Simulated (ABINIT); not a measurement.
## Run report: LiHF2, single-point calculation

System: LiHF2 (P1, 4 atoms in the cell).
Method: Kohn-Sham DFT of a periodic cell, PBE, JTH PAW PBE v2.0, no spin polarisation (ABINIT 10.8.3).

The structure derives from a Materials Project entry.

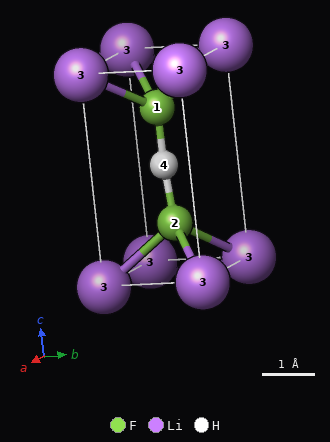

**Figure 1.** The input geometry (ball-and-stick view of the reduced cell, seen slightly off an axis; atoms are numbered from 1 in the order of the input). Near neighbours in the crystal (not all of them lie inside the picture): F has 1 H at 1.15 Å and 3 Li at 1.91 to 2.03 Å; Li has 6 F at 1.91 to 2.03 Å; H has 2 F at 1.15 Å.

Input file:
```
# Pseudopotentials
pp_dirpath "./"
pseudos "F.GGA_PBE-JTH.xml, Li.GGA_PBE-JTH.xml, H.GGA_PBE-JTH.xml"

# Structure
acell 4.6837333621 4.6837333621 4.6837333621 Angstrom
rprim
     0.3132081769     0.1808308252     0.9323094178
    -0.3132081769     0.1808308252     0.9323094178
     0.0000000000    -0.3616616505     0.9323094178
ntypat 3
znucl 9 3 1
natom 4
typat 1 1 2 3
xcart
    -0.0820014486    -0.0172780527     7.6934854621
    -0.0050346877     0.0110189934     5.3988866047
    -0.0021021875    -0.0091903995    -0.0203837030
     0.0320711952    -0.0186230306     6.5513518261 Angstrom
chkprim 0
chksymtnons 0
tolsym 1.0e-6

# Plane-wave basis
ecut 25.0
pawecutdg 47.0
pawovlp 30

# k points
kptopt 1
ngkpt 11 11 11
nshiftk 1
shiftk 0.0 0.0 0.0

# Exchange and correlation
ixc 11

# Bands and occupations
nband 13
occopt 3
tsmear 0.05 eV

# SCF cycle
nstep 100
tolvrs 1.0e-9

# Output
iomode 3
prtwf 0
prteig 0
prtebands 0
enunit 2
prtden 1
prtvha 1
prtvclmb 1
prtpot 1
```

Run on 1 thread of Arm Neoverse V1, 24 GiB of memory available, shared host.

Command:
```bash
abinit run.abi > log 2>&1
```

What the program printed:
```
.Version 10.8.3 of ABINIT
 Symmetries : space group P1 (#  1); Bravais aP (primitive triclinic)
================================================================================
 Values of the parameters that define the memory need of the present run
     intxc =       0    ionmov =       0      iscf =      17    lmnmax =       9
     lnmax =       5     mgfft =      40  mpssoang =       2    mqgrid =    3001
     natom =       4  nloc_mem =       2    nspden =       1   nspinor =       1
    nsppol =       1      nsym =       1    n1xccc =       1    ntypat =       3
    occopt =       3   xclevel =       2
       mpw =        1335          nfft =       64000          nkpt =         666
 PAW method is used; the additional fine FFT grid is defined by:
   mgfftf=        60    nfftf =    216000
================================================================================
================================================================================

--------------------------------------------------------------------------------
------------- Echo of variables that govern the present computation ------------
--------------------------------------------------------------------------------
 -outvars: echo values of preprocessed input variables --------
            acell      8.8509733011E+00  8.8509733011E+00  8.8509733011E+00 Bohr
              amu      1.89984032E+01  6.94100000E+00  1.00794000E+00
          chkprim           0
      chksymtnons           0
             ecut      2.50000000E+01 Hartree
           enunit           2
                       outvar_i_n : Printing only first  50 k-points.
              ixc          11
                       outvar_i_n : Printing only first  50 k-points.
         kptrlatt       11    0    0      0   11    0      0    0   11
          kptrlen      6.09883386E+01
            natom           4
            nband          13
            ngfft          40      40      40
          ngfftdg          60      60      60
             nkpt         666
            nstep         100
             nsym           1
           ntypat           3
                       prtocc : prtvol=0, do not print more k-points.
           occopt           3
        pawecutdg      4.70000000E+01 Hartree
          pawovlp      3.0000000000E+01
         pawxcdev           0
        prtebands           0
           prteig           0
           prtpot           1
         prtvclmb           1
           prtvha           1
            prtwf           0
            rprim      3.1320817690E-01  1.8083082520E-01  9.3230941780E-01
                      -3.1320817690E-01  1.8083082520E-01  9.3230941780E-01
                       0.0000000000E+00 -3.6166165050E-01  9.3230941780E-01
          spgroup           1
           tolsym      1.00000000E-06
           tolvrs      1.00000000E-09
           tsmear      1.83746611E-03 Hartree
            typat      1  1  2  3
           useylm           1
                       outvars : Printing only first  50 k-points.
           xangst     -8.2001448600E-02 -1.7278052700E-02  7.6934854621E+00
                      -5.0346877000E-03  1.1018993400E-02  5.3988866047E+00
                      -2.1021875000E-03 -9.1903995000E-03 -2.0383703000E-02
                       3.2071195200E-02 -1.8623030600E-02  6.5513518261E+00
            xcart     -1.5496027978E-01 -3.2650787592E-02  1.4538580477E+01
                      -9.5141808825E-03  2.0822879709E-02  1.0202417068E+01
                      -3.9725586403E-03 -1.7367338043E-02 -3.8519616102E-02
                       6.0605775459E-02 -3.5192427468E-02  1.2380260706E+01
             xred      5.5593700007E-01  6.1183500009E-01  5.9408599990E-01
                       4.1257900004E-01  4.1601100006E-01  4.0778999995E-01
                      -4.0810000060E-03 -2.6479999930E-03  2.0609999906E-03
                       5.0736700006E-01  4.8550500005E-01  5.0742999994E-01
            znucl        9.00000    3.00000    1.00000

================================================================================

 chkinp: Checking input parameters for consistency.

================================================================================
== DATASET  1 ==================================================================

--- !DatasetInfo
iteration_state: {dtset: 1, }
dimensions: {natom: 4, nkpt: 666, mband: 13, nsppol: 1, nspinor: 1, nspden: 1, mpw: 1335, }
cutoff_energies: {ecut:  25.0, pawecutdg:  47.0, }
electrons: {nelect:   1.80000000E+01, charge:   0.00000000E+00, occopt:   3.00000000E+00, tsmear:   1.83746611E-03, }
meta: {optdriver: 0, ionmov: 0, optcell: 0, iscf: 17, paral_kgb: 0, }
...

 Exchange-correlation functional for the present dataset will be:
  GGA: Perdew-Burke-Ernzerhof functional - ixc=11
  J.P.Perdew, K.Burke, M.Ernzerhof, PRL 77, 3865 (1996)

 Real(R)+Recip(G) space primitive vectors, cartesian coordinates (Bohr,Bohr^-1):
 R(1)=  2.7721972  1.6005288  8.2518458  G(1)=  0.1803623  0.1041323  0.0403950
 R(2)= -2.7721972  1.6005288  8.2518458  G(2)= -0.1803623  0.1041323  0.0403950
 R(3)=  0.0000000 -3.2010576  8.2518458  G(3)=  0.0000000 -0.2082645  0.0403950
 Unit cell volume ucvol=  2.1967972E+02 bohr^3
 Angles (23,13,12)=  3.65053538E+01  3.65053538E+01  3.65053538E+01 degrees

 Coarse grid specifications (used for wave-functions):

 getcut: wavevector=  0.0000  0.0000  0.0000  ngfft=  40  40  40
         ecut(hartree)=     25.000   => boxcut(ratio)=   2.00792

 Fine grid specifications (used for densities):

 getcut: wavevector=  0.0000  0.0000  0.0000  ngfft=  60  60  60
         ecut(hartree)=     47.000   => boxcut(ratio)=   2.19664

--- Pseudopotential description ------------------------------------------------
- pspini: atom type   1  psp file is ./F.GGA_PBE-JTH.xml
 Pseudopotential format is: paw10
 basis_size (lnmax)=  4 (lmn_size=  8), orbitals=   0   0   1   1
 Spheres core radius: rc_sph= 1.40288605
 Shapefunction is SIN type: shapef(r)=[sin(pi*r/rshp)/(pi*r/rshp)]**2
 Radius for shape functions =  1.20455331
 Compensation charge density is not taken into account in XC energy/potential

- pspini: atom type   2  psp file is ./Li.GGA_PBE-JTH.xml
 Pseudopotential format is: paw10
 basis_size (lnmax)=  5 (lmn_size=  9), orbitals=   0   0   0   1   1
 Spheres core radius: rc_sph= 1.60264751
 Shapefunction is BESSEL type: shapef(r,l)=aa(1,l)*jl(q(1,l)*r)+aa(2,l)*jl(q(2,l)*r)
 Radius for shape functions =  1.30023672
 Compensation charge density is not taken into account in XC energy/potential

- pspini: atom type   3  psp file is ./H.GGA_PBE-JTH.xml
 Pseudopotential format is: paw10
 basis_size (lnmax)=  3 (lmn_size=  5), orbitals=   0   0   1
 Spheres core radius: rc_sph= 0.99495033
 Shapefunction is SIN type: shapef(r)=[sin(pi*r/rshp)/(pi*r/rshp)]**2
 Radius for shape functions =  0.79672474
 Compensation charge density is not taken into account in XC energy/potential

   3.14144424E+02                                ecore*ucvol(ha*bohr**3)
--------------------------------------------------------------------------------

================================================================================

--- !BeginCycle
iteration_state: {dtset: 1, }
solver: {iscf: 17, nstep: 100, nline: 4, wfoptalg: 10, }
tolerances: {tolvrs: 1.00E-09, }
...

     iter   Etot(hartree)      deltaE(h)  residm     nres2
 ETOT  1  -56.783900797478    -5.678E+01 2.068E+00 4.303E+01
 ETOT  2  -57.062001622016    -2.781E-01 7.680E-02 1.159E+01
 ETOT  3  -57.057749189698     4.252E-03 7.131E-02 1.263E+00
 ETOT  4  -57.057146571326     6.026E-04 2.709E-02 1.505E-01
 ETOT  5  -57.057232619533    -8.605E-05 3.751E-03 2.064E-02
 ETOT  6  -57.057275823350    -4.320E-05 3.747E-03 4.267E-03
 ETOT  7  -57.057286746086    -1.092E-05 1.582E-03 4.382E-04
 ETOT  8  -57.057288328188    -1.582E-06 2.957E-03 7.664E-06
 ETOT  9  -57.057288356126    -2.794E-08 2.103E-03 2.343E-06
 ETOT 10  -57.057288359023    -2.897E-09 6.874E-04 6.524E-07
 ETOT 11  -57.057288358903     1.200E-10 1.054E-03 2.005E-08
 ETOT 12  -57.057288358917    -1.365E-11 6.164E-04 2.050E-09
 ETOT 13  -57.057288358923    -6.224E-12 5.964E-04 7.431E-10

 At SCF step   13       nres2   =  7.43E-10 < tolvrs=  1.00E-09 =>converged.

 Cartesian components of stress tensor (hartree/bohr^3)
  sigma(1 1)= -1.32253717E-04  sigma(3 2)=  1.16377014E-05
  sigma(2 2)= -1.33199966E-04  sigma(3 1)=  2.79856136E-05
  sigma(3 3)= -7.12938392E-05  sigma(2 1)= -5.60706768E-06

--- !ResultsGS
iteration_state: {dtset: 1, }
comment   : Summary of ground state results
lattice_vectors:
- [  2.7721972,   1.6005288,   8.2518458, ]
- [ -2.7721972,   1.6005288,   8.2518458, ]
- [  0.0000000,  -3.2010576,   8.2518458, ]
lattice_lengths: [   8.85097,    8.85097,    8.85097, ]
lattice_angles: [ 36.505,  36.505,  36.505, ] # degrees, (23, 13, 12)
lattice_volume:   2.1967972E+02
convergence: {deltae: -6.224E-12, res2:  7.431E-10, residm:  5.964E-04, diffor: null, }
etotal    :  -5.70572884E+01
entropy   :   0.00000000E+00
fermie    :   1.00911608E-01
cartesian_stress_tensor: # hartree/bohr^3
- [ -1.32253717E-04,  -5.60706768E-06,   2.79856136E-05, ]
- [ -5.60706768E-06,  -1.33199966E-04,   1.16377014E-05, ]
- [  2.79856136E-05,   1.16377014E-05,  -7.12938392E-05, ]
pressure_GPa:   3.3025E+00
xred      :
- [  5.5594E-01,   6.1184E-01,   5.9409E-01,  F]
- [  4.1258E-01,   4.1601E-01,   4.0779E-01,  F]
- [ -4.0810E-03,  -2.6480E-03,   2.0610E-03, Li]
- [  5.0737E-01,   4.8551E-01,   5.0743E-01,  H]
cartesian_forces: # hartree/bohr
- [  6.48030563E-03,   1.76839287E-04,  -6.88499528E-03, ]
- [  2.84936988E-03,  -1.41795274E-03,   7.08328754E-03, ]
- [ -2.29231255E-03,  -1.52472170E-04,   2.12767375E-03, ]
- [ -7.03736296E-03,   1.39358562E-03,  -2.32596601E-03, ]
force_length_stats: {min:   3.13128411E-03, max:   9.45667982E-03, mean:   6.97377314E-03, }
...

 Integrated electronic density in atomic spheres:
 ------------------------------------------------
 Atom  Sphere_radius  Integrated_density
    1        1.40289          5.71939426
    2        1.40289          5.71490544
    3        1.60265          2.08707823
    4        0.99495          0.46075425

================================================================================

 ----iterations are completed or convergence reached----

 Mean square residual over all n,k,spin=   38.210E-08; max=  59.639E-05
 reduced coordinates (array xred) for    4 atoms
       0.555937000072      0.611835000093      0.594085999903
       0.412579000036      0.416011000055      0.407789999950
      -0.004081000006     -0.002647999993      0.002060999991
       0.507367000056      0.485505000048      0.507429999938
 rms dE/dt=  4.4382E-02; max dE/dt=  7.4370E-02; dE/dt below (all hartree)
    1       0.038404775492      0.074369654580      0.057279711723
    2      -0.064241159416     -0.048407620237     -0.063089424876
    3      -0.011119879130     -0.023793855345     -0.018145587970
    4       0.036310574730     -0.002671832495      0.023554180479

 cartesian coordinates (angstrom) at end:
    1     -0.08200144860000    -0.01727805270000     7.69348546210000
    2     -0.00503468770000     0.01101899340000     5.39888660470000
    3     -0.00210218750000    -0.00919039950000    -0.02038370300000
    4      0.03207119520000    -0.01862303060000     6.55135182610000

 cartesian forces (hartree/bohr) at end:
    1      0.00648030562777     0.00017683928734    -0.00688499527896
    2      0.00284936988014    -0.00141795273946     0.00708328754150
    3     -0.00229231255063    -0.00015247216969     0.00212767374823
    4     -0.00703736295728     0.00139358562181    -0.00232596601077
 frms,max,avg= 4.2466935E-03 7.0832875E-03   6.404E-06  9.036E-06  1.566E-05 h/b

 cartesian forces (eV/Angstrom) at end:
    1      0.33323071348461     0.00909344177236    -0.35404069204871
    2      0.14652049034070    -0.07291406149622     0.36423729016009
    3     -0.11787545073501    -0.00784043420354     0.10940938312318
    4     -0.36187575309030     0.07166105392740    -0.11960598123456
 frms,max,avg= 2.1837376E-01 3.6423729E-01   3.293E-04  4.647E-04  8.052E-04 e/A
 length scales=  8.850973301146  8.850973301146  8.850973301146 bohr
              =  4.683733362100  4.683733362100  4.683733362100 angstroms
 Fermi (or HOMO) energy (hartree) =   0.10091   Average Vxc (hartree)=  -0.33195
 Eigenvalues (hartree) for nkpt= 666  k points:
 kpt#   1, nband= 13, wtk=  0.00075, kpt=  0.0000  0.0000  0.0000 (reduced coord)
  -1.59323   -0.88174   -0.82955   -0.31667   -0.12449   -0.12088   -0.11918   -0.11413
  -0.11209    0.19947    0.37773    0.52322    0.57181
      occupation numbers for kpt#   1
   2.00000    2.00000    2.00000    2.00000    2.00000    2.00000    2.00000    2.00000
   2.00000    0.00000    0.00000    0.00000    0.00000
 prteigrs : prtvol=0 or 1, do not print more k-points.

 Fermi (or HOMO) energy (eV) =   2.74594   Average Vxc (eV)=  -9.03275
 Eigenvalues (   eV  ) for nkpt= 666  k points:
 kpt#   1, nband= 13, wtk=  0.00075, kpt=  0.0000  0.0000  0.0000 (reduced coord)
 -43.35388  -23.99331  -22.57317   -8.61701   -3.38745   -3.28931   -3.24298   -3.10556
  -3.05010    5.42774   10.27860   14.23764   15.55972
 prteigrs : prtvol=0 or 1, do not print more k-points.

--- !EnergyTerms
iteration_state     : {dtset: 1, }
comment             : Components of total free energy in Hartree
kinetic             :  2.13917987411083E+01
hartree             :  1.77370931666119E+01
xc                  : -7.80489394927575E+00
Ewald energy        : -3.43326610180128E+01
psp_core            :  1.43001102520826E+00
local_psp           : -5.26223492907092E+01
PAW spherical_terms : -2.85628772666201E+00
internal            : -5.70572890517312E+01
'-kT*entropy'       :  1.40992966348374E-15
total_energy        : -5.70572890517312E+01
total_energy_eV     : -1.55260793053524E+03
...

--- !EnergyTermsDC
iteration_state     : {dtset: 1, }
comment             : '"Double-counting" decomposition of free energy'
band_energy         : -8.62739538492421E+00
Ewald energy        : -3.43326610180128E+01
psp_core            :  1.43001102520826E+00
xc_dc               : -1.54246946604437E+01
PAW spherical_terms : -1.02548320750623E-01
internal            : -5.70572883589230E+01
'-kT*entropy'       :  1.40992966348374E-15
total_energy_dc     : -5.70572883589230E+01
total_energy_dc_eV  : -1.55260791168297E+03
...

--- !EnergyTermsWithPAWCore
iteration_state     : {dtset: 1, }
comment             : 'Components of total free energy, including PAW core contributions'
Total energy        : -2.08062424403354E+02
Total energy DC     : -2.08062423710546E+02
Total energy (eV)   : -5.66166699371489E+03
Total energy DC (eV): -5.66166697486262E+03
...

 Cartesian components of stress tensor (hartree/bohr^3)
  sigma(1 1)= -1.32253717E-04  sigma(3 2)=  1.16377014E-05
  sigma(2 2)= -1.33199966E-04  sigma(3 1)=  2.79856136E-05
  sigma(3 3)= -7.12938392E-05  sigma(2 1)= -5.60706768E-06

-Cartesian components of stress tensor (GPa)         [Pressure=  3.3025E+00 GPa]
- sigma(1 1)= -3.89103868E+00  sigma(3 2)=  3.42392997E-01
- sigma(2 2)= -3.91887829E+00  sigma(3 1)=  8.23365180E-01
- sigma(3 3)= -2.09753717E+00  sigma(2 1)= -1.64965627E-01

== END DATASET(S) ==============================================================
================================================================================

 -outvars: echo values of variables after computation  --------
            acell      8.8509733011E+00  8.8509733011E+00  8.8509733011E+00 Bohr
           etotal     -5.7057288359E+01
            fcart      6.4803056278E-03  1.7683928734E-04 -6.8849952790E-03
                       2.8493698801E-03 -1.4179527395E-03  7.0832875415E-03
                      -2.2923125506E-03 -1.5247216969E-04  2.1276737482E-03
                      -7.0373629573E-03  1.3935856218E-03 -2.3259660108E-03
            rprim      3.1320817690E-01  1.8083082520E-01  9.3230941780E-01
                      -3.1320817690E-01  1.8083082520E-01  9.3230941780E-01
                       0.0000000000E+00 -3.6166165050E-01  9.3230941780E-01
           strten     -1.3225371676E-04 -1.3319996583E-04 -7.1293839247E-05
                       1.1637701437E-05  2.7985613641E-05 -5.6070676781E-06
           xangst     -8.2001448600E-02 -1.7278052700E-02  7.6934854621E+00
                      -5.0346877000E-03  1.1018993400E-02  5.3988866047E+00
                      -2.1021875000E-03 -9.1903995000E-03 -2.0383703000E-02
                       3.2071195200E-02 -1.8623030600E-02  6.5513518261E+00
             xred      5.5593700007E-01  6.1183500009E-01  5.9408599990E-01
                       4.1257900004E-01  4.1601100006E-01  4.0778999995E-01
                      -4.0810000060E-03 -2.6479999930E-03  2.0609999906E-03
                       5.0736700006E-01  4.8550500005E-01  5.0742999994E-01
 Calculation completed.
```

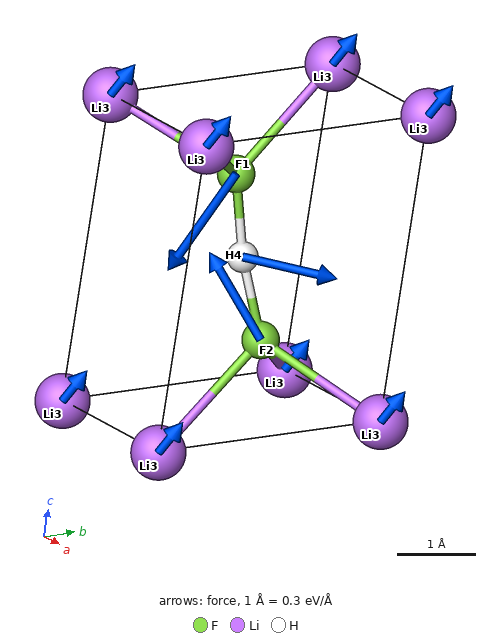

**Figure 2.** Forces on the atoms as blue arrows (ball-and-stick view of the reduced cell, seen slightly off an axis; atoms are numbered from 1 in the order of the input). The largest act on F1 (0.49 eV/Å); F2 (0.40 eV/Å); H4 (0.39 eV/Å); Li3 (0.16 eV/Å). The geometry is not a stationary point of this energy.

Summary:

| quantity | value |
| --- | --- |
| outcome | converged |
| space group (tolerance 0.01 Å) | P1 (1) |
| electrons treated | 18 |
| free energy | −1552.6079 eV |
| Fermi energy | 2.746 eV |
| gap on the k-point mesh | 8.31 eV |
| pressure | 3.30 GPa |
| largest force (length of the vector) | 0.486 eV/Å |
| wall time | 11 min |
| peak memory | 0.43 GiB |
